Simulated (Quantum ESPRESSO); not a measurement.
**Energy of Te along an even scaling of the cell**

System: Te (R-3m, 1 atom in the cell).
Method: Kohn-Sham DFT of a periodic cell, PBE, SSSP 1.3 efficiency PBE, no spin polarisation (Quantum ESPRESSO 7.5).

The 7 runs differ only in the geometry, by an even scaling of the cell at fixed fractional positions. The structure derives from a Materials Project entry.

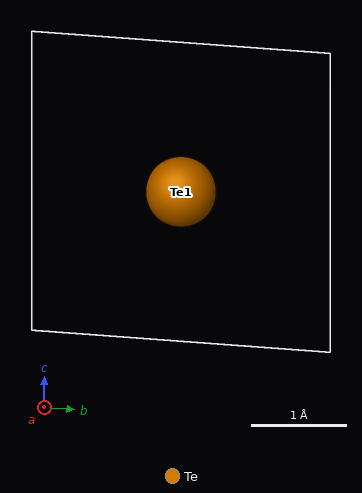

Figure 1. The structure of run 4 (ball-and-stick view of the cell of the calculation, along the a axis; atoms are numbered from 1 in the order of the input).

**Input of run 4**
```
&CONTROL
  calculation = 'scf'
  prefix = 'pwscf'
  outdir = './tmp'
  pseudo_dir = './pseudo'
  tprnfor = .true.
  tstress = .true.
  disk_io = 'nowf'
/
&SYSTEM
  ibrav = 0
  nat = 1
  ntyp = 1
  ecutwfc = 55
  ecutrho = 440
  nbnd = 8
  occupations = 'smearing'
  smearing = 'fd'
  degauss = 0.00367493
/
&ELECTRONS
  conv_thr = 2d-10
  electron_maxstep = 120
  mixing_beta = 0.5
/
ATOMIC_SPECIES
Te   127.6000 Te_pbe_v1.uspp.F.UPF
CELL_PARAMETERS angstrom
   2.3059043427    1.3313144930    1.6909537039
  -2.3059043427    1.3313144930    1.6909537039
   0.0000000000   -2.6626289860    1.6909537039
ATOMIC_POSITIONS crystal
Te     0.5000000000    0.5000000000    0.5000000000
K_POINTS automatic
9 9 9 0 0 0
```

Command:
```bash
OMP_NUM_THREADS=1 pw.x -in pw.in > pw.out
```

Lattice vectors (Å) and fractional positions of run 4:
```
   2.305904    1.331314    1.690954
  -2.305904    1.331314    1.690954
   0.000000   -2.662629    1.690954
Te  0.500000  0.500000  0.500000
```

Run 5 differs from it as follows:
```diff
-   2.3059043427    1.3313144930    1.6909537039
-  -2.3059043427    1.3313144930    1.6909537039
-   0.0000000000   -2.6626289860    1.6909537039
+   2.3211756774    1.3401314022    1.7021523992
+  -2.3211756774    1.3401314022    1.7021523992
+   0.0000000000   -2.6802628044    1.7021523992
```

**Results, with one run withheld**

```tsv
run	volume per atom (Å³)	free energy per atom, from the lowest run given (meV)	pressure (GPa)
1	29.277	61.78	6.73
2	29.900	38.75	5.14
3	30.523	21.61	3.70
4	31.146	9.78	2.40
5	31.769	?	?
6	32.392	0.00	0.19
7	33.015	1.11	−0.75
```

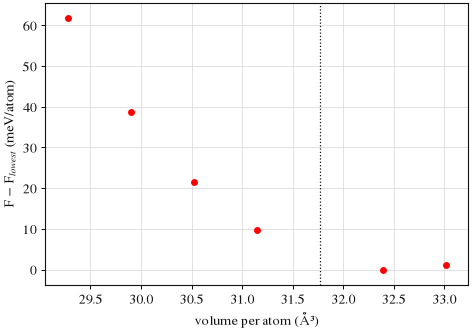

Figure 2. Free energy per atom of the runs given; the dotted line marks run 5.

Fit the runs given and predict run 5.

A cubic polynomial in V^(−2/3) (the Birch–Murnaghan form), fitted to the 6 runs given, misses them by at most 0.01 meV per atom. With x = V^(−2/3) − 0.10134 Å⁻², it reads F = 12.151 + 7734 x + 1.2315e+06 x² + 2.8135e+06 x³ (meV per atom). At run 5 it gives 2.74 meV per atom, and the run itself gives 2.74. The slope of the fit gives a pressure −dF/dV of 1.24 GPa there, and the run prints 1.24 GPa. The fit has its minimum at 32.513 Å³ per atom, where V d²F/dV² gives 50.9 GPa. Cell shape and fractional positions are held, so this is the stiffness under even scaling; the relaxed bulk modulus wasn't computed.

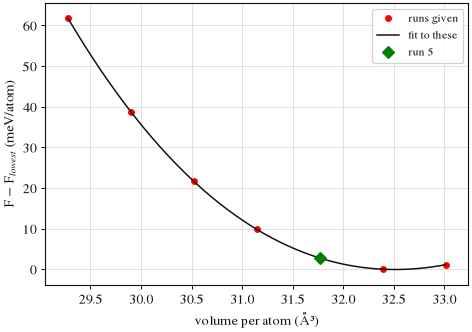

Figure 3. The fit and the withheld run.

**Some lines of the output (run 5)**
```
[...]
     unit-cell volume          =     214.3886 (a.u.)^3
     number of k points=    85  Fermi-Dirac smearing, width (Ry)=  0.0037
     total energy              =     -26.49657734 Ry
     total energy              =     -26.49670118 Ry
     total energy              =     -26.49672168 Ry
     total energy              =     -26.49672558 Ry
     total energy              =     -26.49672595 Ry
     the Fermi energy is     6.9143 ev
!    total energy              =     -26.49672607 Ry
     The total energy is F=E-TS. E is the sum of the following terms:
     Computing stress (Cartesian axis) and pressure
          total   stress  (Ry/bohr**3)                   (kbar)     P=       12.36
```

Timing: 7 timed runs behind this (PBE single point) took 16 to 21 s of wall time each (median 18 s), on one thread of Intel Xeon Platinum 8259CL (Skylake/Cascade Lake). The hosts were shared with other jobs, which can slow a run.
